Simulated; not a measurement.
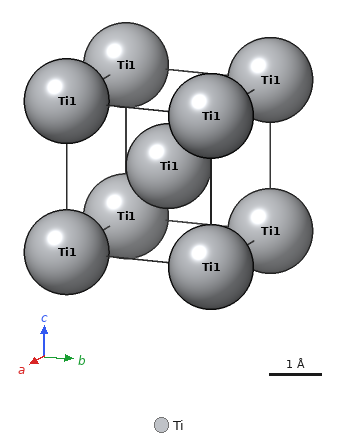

The structure (spheres-only view of the cell 2 times as large as that of the calculation, set on its symmetry axes, seen slightly off an axis; atoms are numbered from 1 in the order of the input).

**Two runs on Ti**

System: Ti (Im-3m, 1 atom in the cell).
Method of run 1: DFT PBEsol, scalar-relativistic, plane waves, PAW, spin-polarised.

The structure derives from an entry of the Crystallography Open Database. Text and figures count atoms from 1; the logs count them from 0 in places.

**Input, run 1**
```yaml
crystal:
  lattice:
    - [-1.5023666344, 1.5023666344, 1.5023666344]
    - [1.5023666344, -1.5023666344, 1.5023666344]
    - [1.5023666344, 1.5023666344, -1.5023666344]
  atoms:
    - { symbol: Ti, position: [0.0, 0.0, 0.0], spin: 0.5 }
basis:
  ecutwfc: 520.0
kpoints:
  mp_grid: { grid: [22, 22, 22] }
hamiltonian:
  xc: pbesol
  pseudopotentials: { kind: paw }
scf:
  occupations: { method: gaussian, width: 0.15 }
  lower_state_search: "off"
output:
  forces: true
  stress: true
  eigenvalues: true
  populations: true
magnetization:
  spin_polarized: true
  initial_magnetization: 0.5
  spin_locking: { lock_magnetization: hard }
```

Command:
```bash
dft run input.yaml --threads 1 --pin off --max-ram 2048MiB --backend cpu --events-out ev --progress --plain --runs-dir out
```

Hardware: 1 thread of Arm Neoverse N1, 98 GiB of memory available, shared host.

**Output, shortened to warnings, some set-up lines, iterations and results (run 1)**
```
Warning: output.stress: scf.convergence.dr2_threshold = 1e-7 eV (the SCF's general default) is looser than the 1e-10 eV advised for a printed stress (1e-10 eV for each atom of the cell: 1). What an SCF threshold leaves in a stress goes as its square root, and in the free energy as the threshold itself, and one threshold admits the most on a small cell: of the crystals measured, under no hybrid …
Basis set: ecut = 520 eV, 369 PW (Γ), exchange–correlation on 40×40×40 points (8 copies of the dense FFT grid, shifted against one another)
Symmetry: 48 space group operations
k-points: 328 of 10648
Initial density: superposition of atomic densities (chi_scale 0.1, normalization cell)
[...]
SCF iter   1: F=—  HF=-2473.632588 eV  |F-HF|=—  |Δ(HF+E_count)|=         —  Δρ=4.14e-2 (↑4.14e-2 ↓1.28e-2)  dr2=3.61e-1  dr2_m=3.24e-2  M=0.500 μB ∫|m|=0.500 μB  β_m=0.30  …
SCF iter   2: F=—  HF=-2473.524057 eV  |F-HF|=—  |Δ(HF+E_count)|=   1.09e-1  Δρ=1.88e-2 (↑1.88e-2 ↓7.05e-3)  dr2=4.21e-2  dr2_m=1.54e-2  M=0.500 μB ∫|m|=0.500 μB  β_m=0.39  …
SCF iter   3: F=—  HF=-2473.522075 eV  |F-HF|=—  |Δ(HF+E_count)|=   1.98e-3  Δρ=6.91e-3 (↑5.37e-3 ↓6.91e-3)  dr2=1.07e-3  dr2_m=4.04e-3  M=0.500 μB ∫|m|=0.500 μB  β_m=0.68  …
SCF iter   4: F=—  HF=-2473.526942 eV  |F-HF|=—  |Δ(HF+E_count)|=   4.87e-3  Δρ=6.41e-4 (↑6.41e-4 ↓3.40e-4)  dr2=1.25e-5  dr2_m=2.52e-5  M=0.500 μB ∫|m|=0.500 μB  β_m=0.80  …
SCF iter   5: F=—  HF=-2473.526945 eV  |F-HF|=—  |Δ(HF+E_count)|=   3.00e-6  Δρ=1.02e-4 (↑2.88e-5 ↓1.02e-4)  dr2=1.68e-6  dr2_m=2.91e-7  M=0.500 μB ∫|m|=0.500 μB  β_m=0.90  …
SCF iter   6: F=-2473.526945 eV  HF=-2473.526945 eV  |F-HF|=3.51e-8  |Δ(HF+E_count)|=   3.17e-9  Δρ=1.70e-5 (↑1.70e-5 ↓9.12e-6)  dr2=6.04e-8  dr2_m=6.37e-9  M=0.500 μB …
SCF iter   7: F=-2473.526945 eV  HF=-2473.526945 eV  |F-HF|=8.09e-11  |Δ(HF+E_count)|=   6.27e-9  Δρ=1.68e-6 (↑1.68e-6 ↓1.07e-6)  dr2=4.20e-10  dr2_m=1.30e-10  M=0.500 μB …
SCF 1 converged in 7 iterations: F = -2473.526945 eV  dr2 = 4.20e-10
SCF converged after 7 iterations
Stability checked in part: among states of this total moment the steps that led to this state did not find it unstable. No probe was made; neither looks for a lower state of another moment (fixed_total_moment; see scf.lower_state_search)
Magnetization: 0.5000 μB (6.2500 up, 5.7500 down)
Absolute magnetization: 0.5000 μB (∫|ρ↑−ρ↓|, with the PAW one-centre terms)
Spin contamination: 0.0002 ħ² per cell (⟨S²⟩ above its minimum at these occupations)
Per-site moments (μB) at R_I (Å): [(0.3489277265783352, 1.0733973287305356)]
Free energy (F): -2473.526945 eV
Harris-Foulkes:  -2473.526945 eV  (|F-HF|=8.09e-11)
Internal energy: -2473.507659 eV  (E = F + TS)
E sigma→0 (E₀):  -2473.517302 eV
Entropy (-TS):   -0.019286 eV (-19.286 meV/atom)
Fermi energy:    17.259797 (↑ 17.374290, ↓ 17.145304) eV
--- Per-component energies (eV) ---
  E_band       = -102.211430
  E_kinetic    = 280.113228
  E_local      = -676.207832  (includes V_loc(G=0)·N_el)
  E_nonlocal   = 10.852541
  E_hartree    = 290.366357
  E_xc         = -98.942059
  E_vxc        = -124.511174  (∫ρ·V_xc dr)
  E_paw        = -1024.122419  (= ΣΔE_a)
  E_vpaw       = -173.191677  (= ΣTr[D̂ρ^β])
  E_aug_tail   = 0.000057  (compensation charges beyond the density's cutoff)
  E_ewald      = -1255.706916
  E_core_change = 0.139384  (= ΣΔE_core)
  E_smearing   = -0.019286  (= −TS)
  E_closure    = 0.000000  (closes the sum)
  Σ components = -2473.526945   (vs F -2473.526945, Δ=0.00e0)
--- Forces (eV/Å), atoms counted from 1 ---
  atom   1  Ti    -0.00000000     0.00000000     0.00000000
  max |Σ_I F_I| component: 6.16e-32 eV/Å
--- Stress (GPa, compression-positive) ---
       32.052716       0.000000       0.000000
       -0.000000      32.052716      -0.000000
        0.000000      -0.000000      32.052716
  P = ⅓ Tr σ = 32.0527 GPa (320.527 kbar)
--- Löwdin populations: 1 site ---
  site symbol       q [e]    m [muB]
     0     Ti     11.9165     0.4749
  spilling = 0.006954 (of n_electrons = 12.000000)
```

The input of run 2 differs as follows (lines with − go, lines with + come):
```diff
-    - [-1.5023666344, 1.5023666344, 1.5023666344]
-    - [1.5023666344, -1.5023666344, 1.5023666344]
-    - [1.5023666344, 1.5023666344, -1.5023666344]
+    - [-1.5381686782, 1.5381686782, 1.5381686782]
+    - [1.5381686782, -1.5381686782, 1.5381686782]
+    - [1.5381686782, 1.5381686782, -1.5381686782]
-    - { symbol: Ti, position: [0.0, 0.0, 0.0], spin: 0.5 }
+    - { symbol: Ti, position: [0.0, 0.0, 0.0], spin: 0.375 }
-  initial_magnetization: 0.5
+  initial_magnetization: 0.375
```

How does run 2 compare with run 1?

The total moment is fixed by the input in run 1 and run 2, so the state need not be the lowest. With the same functional and potentials, run 2 lies 165.0 meV per atom lower. The net moment of the cell goes from 0.50 to 0.38 μB. The pressure goes from 32.05 to 18.32 GPa. The volume per atom goes from 13.56 to 14.56 Å³. The SCF takes 8 iterations against 7. The plane waves at Γ go from 369 to 381.

**Output, shortened to warnings, some set-up lines, iterations and results (run 2)**
```
Warning: output.stress: scf.convergence.dr2_threshold = 1e-7 eV (the SCF's general default) is looser than the 1e-10 eV advised for a printed stress (1e-10 eV for each atom of the cell: 1). What an SCF threshold leaves in a stress goes as its square root, and in the free energy as the threshold itself, and one threshold admits the most on a small cell: of the crystals measured, under no hybrid …
Basis set: ecut = 520 eV, 381 PW (Γ), exchange–correlation on 40×40×40 points (8 copies of the dense FFT grid, shifted against one another)
Symmetry: 48 space group operations
k-points: 328 of 10648
Initial density: superposition of atomic densities (chi_scale 0.1, normalization cell)
[...]
SCF iter   1: F=—  HF=-2473.830993 eV  |F-HF|=—  |Δ(HF+E_count)|=         —  Δρ=3.82e-2 (↑3.82e-2 ↓1.68e-2)  dr2=4.32e-1  dr2_m=1.88e-2  M=0.375 μB ∫|m|=0.375 μB  β_m=0.30  …
SCF iter   2: F=—  HF=-2473.696012 eV  |F-HF|=—  |Δ(HF+E_count)|=   1.35e-1  Δρ=1.55e-2 (↑1.55e-2 ↓5.81e-3)  dr2=4.42e-2  dr2_m=8.69e-3  M=0.375 μB ∫|m|=0.375 μB  β_m=0.37  …
SCF iter   3: F=—  HF=-2473.688801 eV  |F-HF|=—  |Δ(HF+E_count)|=   7.21e-3  Δρ=5.77e-3 (↑4.26e-3 ↓5.77e-3)  dr2=1.33e-3  dr2_m=2.59e-3  M=0.375 μB ∫|m|=0.375 μB  β_m=0.69  …
SCF iter   4: F=—  HF=-2473.691985 eV  |F-HF|=—  |Δ(HF+E_count)|=   3.18e-3  Δρ=6.42e-4 (↑6.42e-4 ↓2.57e-4)  dr2=2.17e-5  dr2_m=2.13e-5  M=0.375 μB ∫|m|=0.375 μB  β_m=0.81  …
SCF iter   5: F=—  HF=-2473.691987 eV  |F-HF|=—  |Δ(HF+E_count)|=   1.34e-6  Δρ=1.53e-4 (↑5.21e-5 ↓1.53e-4)  dr2=4.80e-6  dr2_m=5.05e-7  M=0.375 μB ∫|m|=0.375 μB  β_m=0.90  …
SCF iter   6: F=-2473.691986 eV  HF=-2473.691986 eV  |F-HF|=1.08e-8  |Δ(HF+E_count)|=   1.27e-6  Δρ=1.32e-5 (↑1.32e-5 ↓8.12e-6)  dr2=7.11e-9  dr2_m=1.41e-8  M=0.375 μB …
SCF iter   7: F=-2473.691986 eV  HF=-2473.691986 eV  |F-HF|=2.58e-10  |Δ(HF+E_count)|=   1.66e-8  Δρ=1.29e-6 (↑1.29e-6 ↓1.26e-6)  dr2=1.32e-11  dr2_m=2.12e-10  M=0.375 μB …
SCF iter   8: F=-2473.691986 eV  HF=-2473.691986 eV  |F-HF|=2.27e-12  |Δ(HF+E_count)|=  3.18e-10  Δρ=1.02e-7 (↑8.26e-8 ↓1.02e-7)  dr2=8.76e-14  dr2_m=1.13e-12  M=0.375 μB …
SCF 1 converged in 8 iterations: F = -2473.691986 eV  dr2 = 8.76e-14
SCF converged after 8 iterations
Stability checked in part: among states of this total moment the steps that led to this state did not find it unstable. No probe was made; neither looks for a lower state of another moment (fixed_total_moment; see scf.lower_state_search)
Magnetization: 0.3750 μB (6.1875 up, 5.8125 down)
Absolute magnetization: 0.3750 μB (∫|ρ↑−ρ↓|, with the PAW one-centre terms)
Spin contamination: 0.0001 ħ² per cell (⟨S²⟩ above its minimum at these occupations)
Per-site moments (μB) at R_I (Å): [(0.2635133094088959, 1.0989768492670535)]
Free energy (F): -2473.691986 eV
Harris-Foulkes:  -2473.691986 eV  (|F-HF|=2.27e-12)
Internal energy: -2473.671075 eV  (E = F + TS)
E sigma→0 (E₀):  -2473.681530 eV
Entropy (-TS):   -0.020911 eV (-20.911 meV/atom)
Fermi energy:    15.951788 (↑ 16.016964, ↓ 15.886612) eV
--- Per-component energies (eV) ---
  E_band       = -118.905212
  E_kinetic    = 277.655604
  E_local      = -716.047222  (includes V_loc(G=0)·N_el)
  E_nonlocal   = 10.394230
  E_hartree    = 302.491837
  E_xc         = -98.225662
  E_vxc        = -123.551300  (∫ρ·V_xc dr)
  E_paw        = -1023.599924  (= ΣΔE_a)
  E_vpaw       = -172.340250  (= ΣTr[D̂ρ^β])
  E_aug_tail   = 0.000061  (compensation charges beyond the density's cutoff)
  E_ewald      = -1226.479384
  E_core_change = 0.139384  (= ΣΔE_core)
  E_smearing   = -0.020911  (= −TS)
  E_closure    = 0.000000  (closes the sum)
  Σ components = -2473.691986   (vs F -2473.691986, Δ=0.00e0)
--- Forces (eV/Å), atoms counted from 1 ---
  atom   1  Ti    -0.00000000     0.00000000     0.00000000
  max |Σ_I F_I| component: 1.52e-32 eV/Å
--- Stress (GPa, compression-positive) ---
       18.316265       0.000000       0.000000
        0.000000      18.316265       0.000000
        0.000000      -0.000000      18.316265
  P = ⅓ Tr σ = 18.3163 GPa (183.163 kbar)
--- Löwdin populations: 1 site ---
  site symbol       q [e]    m [muB]
     0     Ti     11.9058     0.3540
  spilling = 0.007847 (of n_electrons = 12.000000)
```

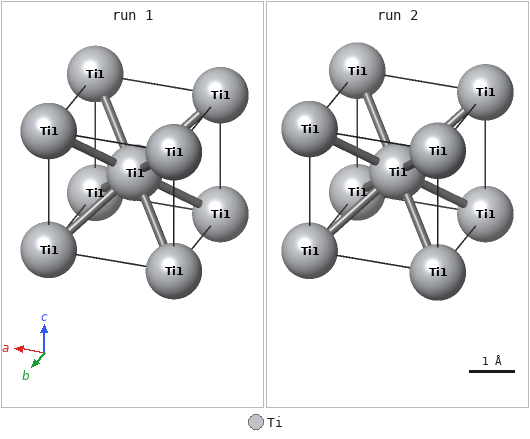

The two input geometries at one scale (ball-and-stick view of the cell 2 times as large as that of the calculation, set on its symmetry axes, seen at an oblique angle). The atoms keep their places relative to the cell (all moves are under 0.005 Å). Cell: a = b = c 3.005 → 3.076 Å (+2.4 %). Volume +7.3 %. Among the contacts that change: Ti1–Ti1 2.602 → 2.664 Å.

**The two runs side by side**

| quantity | run 1 | run 2 |
| --- | --- | --- |
| outcome | converged | converged |
| free energy per atom (eV) | −2473.5269 | −2473.6920 |
| energy per atom, smearing taken to zero (eV) | −2473.5173 | −2473.6815 |
| gap on the mesh (eV) | 0.00 | 0.00 |
| net moment of the cell (μB) | 0.50 | 0.38 |
| absolute moment of the cell (μB) | 0.50 | 0.37 |
| pressure (GPa) | 32.05 | 18.32 |
| volume per atom (Å³) | 13.56 | 14.56 |
| largest force (eV/Å) | 0.000 | 0.000 |
| SCF iterations | 7 | 8 |
| irreducible k-points | 328 | 328 |
| plane waves at Γ | 369 | 381 |
| wall time (shared host) | 18 s | 22 s |

For both runs: Warnings: the SCF threshold is looser than advised for the printed stress. For run 1: The cell is under a pressure of 32 GPa at this level, so it is not at its volume of zero pressure. For run 2: The cell is under a pressure of 18.3 GPa at this level, so it is not at its volume of zero pressure.
